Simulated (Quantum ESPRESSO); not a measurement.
# Energy of Cr along an even scaling of the cell

System: Cr (2 atoms in the cell).
Method: Kohn-Sham DFT of a periodic cell, LDA, GBRV 1.5 LDA, spin-polarised (Quantum ESPRESSO 7.5).

The 7 runs differ only in the geometry, by an even scaling of the cell at fixed fractional positions. The structure derives from a Materials Project entry.

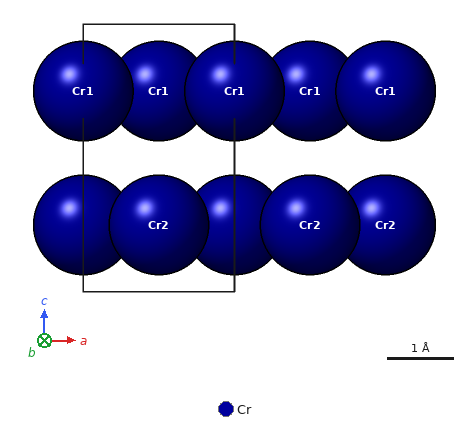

Figure 1. The structure of run 4 (spheres-only view of the cell 2 times as large as that of the calculation, set on its symmetry axes, repeated 2 × 1 × 1, along the b axis; atoms are numbered from 1 in the order of the input). An atom can appear more than once, as a periodic image.

**Input of run 4**
```
&CONTROL
  calculation = 'scf'
  prefix = 'pwscf'
  outdir = './tmp'
  pseudo_dir = './pseudo'
  tstress = .true.
  disk_io = 'nowf'
/
&SYSTEM
  ibrav = 0
  nat = 2
  ntyp = 1
  ecutwfc = 45
  ecutrho = 360
  nbnd = 24
  occupations = 'smearing'
  smearing = 'fd'
  degauss = 0.00367493
  nspin = 2
  starting_magnetization(1) = 0.2143
/
&ELECTRONS
  conv_thr = 4d-10
  electron_maxstep = 120
  mixing_beta = 0.3
/
ATOMIC_SPECIES
Cr    51.9961 cr_lda_v1.5.uspp.F.UPF
CELL_PARAMETERS angstrom
   1.1470505050   -2.4670251200    0.0000000000
   1.1470505050    2.4670251200    0.0000000000
   0.0000000000    0.0000000000    4.0643107400
ATOMIC_POSITIONS crystal
Cr     0.8705325800    0.1294674200    0.7500000000
Cr     0.1294674200    0.8705325800    0.2500000000
K_POINTS automatic
13 13 7 0 0 0
```

Command:
```bash
OMP_NUM_THREADS=1 mpirun -n 2 pw.x -nk 2 -in pw.in > pw.out
```

Run 5 differs from it as follows:
```diff
-   1.1470505050   -2.4670251200    0.0000000000
-   1.1470505050    2.4670251200    0.0000000000
-   0.0000000000    0.0000000000    4.0643107400
+   1.1546470873   -2.4833635108    0.0000000000
+   1.1546470873    2.4833635108    0.0000000000
+   0.0000000000    0.0000000000    4.0912274896
```

**Results, with one run withheld**

| run | volume per atom (Å³) | free energy per atom, from the lowest run given (meV) | pressure (GPa) |
| --- | --- | --- | --- |
| 1 | 10.811 | 7.28 | 8.19 |
| 2 | 11.041 | 0.00 | 1.88 |
| 3 | 11.271 | 1.30 | −3.76 |
| 4 | 11.501 | 10.29 | −8.85 |
| 5 | 11.731 | ? | ? |
| 6 | 11.961 | 48.31 | −17.46 |
| 7 | 12.191 | 75.98 | −21.16 |

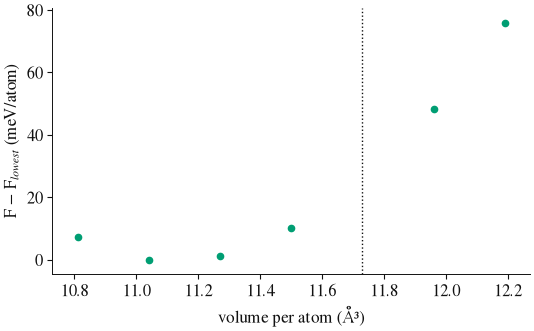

Figure 2. Free energy per atom of the runs given; the dotted line marks run 5.

Fit the runs given and predict run 5.

A cubic polynomial in V^(−2/3) (the Birch–Murnaghan form), fitted to the 6 runs given, misses them by under 0.01 meV per atom. With x = V^(−2/3) − 0.19690 Å⁻², it reads F = 7.4584 − 4126.5 x + 5.3527e+05 x² + 3.3308e+05 x³ (meV per atom). At run 5 it gives 26.20 meV per atom, and the run itself gives 26.18. The slope of the fit gives a pressure −dF/dV of −13.32 GPa there, and the run prints −13.40 GPa. The two needn't agree exactly: the fit is approximate, and the printed stress is taken on a finite basis. The fit has its minimum at 11.119 Å³ per atom, where V d²F/dV² gives 278 GPa. Cell shape and fractional positions are held, so this is the stiffness under even scaling; the relaxed bulk modulus wasn't computed.

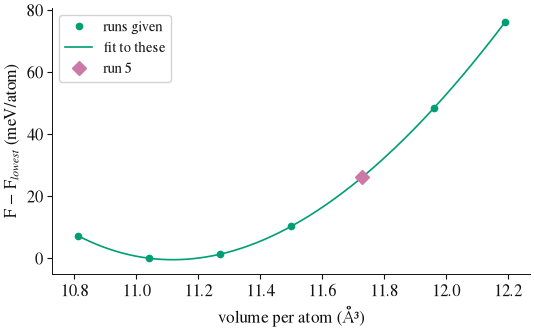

Figure 3. The fit and the withheld run.

**Some lines of the output (run 5)**
```
[...]
     total energy              =    -350.92092182 Ry
     total energy              =    -350.92502450 Ry
     total energy              =    -350.92762538 Ry
     total energy              =    -350.92761699 Ry
     total energy              =    -350.92767423 Ry
     total energy              =    -350.92767831 Ry
     total energy              =    -350.92767890 Ry
     total energy              =    -350.92767914 Ry
     total energy              =    -350.92767928 Ry
     the Fermi energy is    18.7522 ev
!    total energy              =    -350.92767928 Ry
     The total energy is F=E-TS. E is the sum of the following terms:
     Computing stress (Cartesian axis) and pressure
          total   stress  (Ry/bohr**3)                   (kbar)     P=     -133.96
```

Notes on the run: negative rho.

Time and hardware: 7 timed runs behind this (LDA single point; inputs of 2 atoms) took 42 to 57 s of wall time each (median 48 s), on 2 MPI ranks of Intel Xeon 6975P-C (Granite Rapids). The hosts were shared, so the times are rough.
